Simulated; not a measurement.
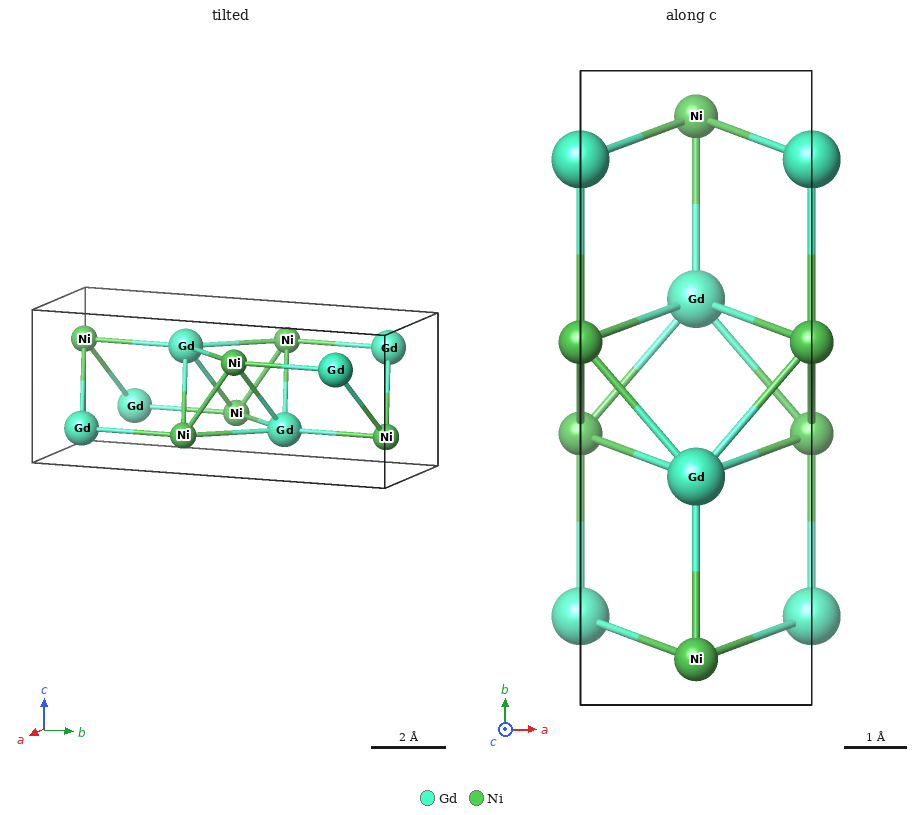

Structure drawing (ball-and-stick), viewed slightly off an axis and along the c axis. The frame is the conventional unit cell; atoms at its boundary are shown with their periodic copies.

The box has a = 3.78 Å, b = 10.37 Å, c = 4.22 Å, α = 90.00°, β = 90.00°, γ = 90.00°.

Sticks mark Gd–Ni up to 3.25 Å, Ni–Ni up to 2.90 Å (cut-off distances).

### Formula?

GdNi. The cell holds 4 Gd, 4 Ni, counting shared atoms by their share.

### Lattice type?

Base-centred orthorhombic.

### Give the space group.

Cmcm (No. 63), with Gd on 4c and Ni on 4c.

### In how many dimensions do the bonds extend?

The bonds build a three-dimensional framework.

Origin of the cell: a structure as deposited in the Crystallography Open Database. Earlier steps of the study, as a rule a relaxation of our own, may have changed the cell and positions, so they can lie some per cent off the listed ones. A calculation with the program used it as input.

Cost: the run behind this (4 atoms in its input) took 31 s (wall time) on 2 threads of Arm Neoverse V2, with a peak memory of 0.73 GiB. The host was shared with other jobs. The program was a development build.
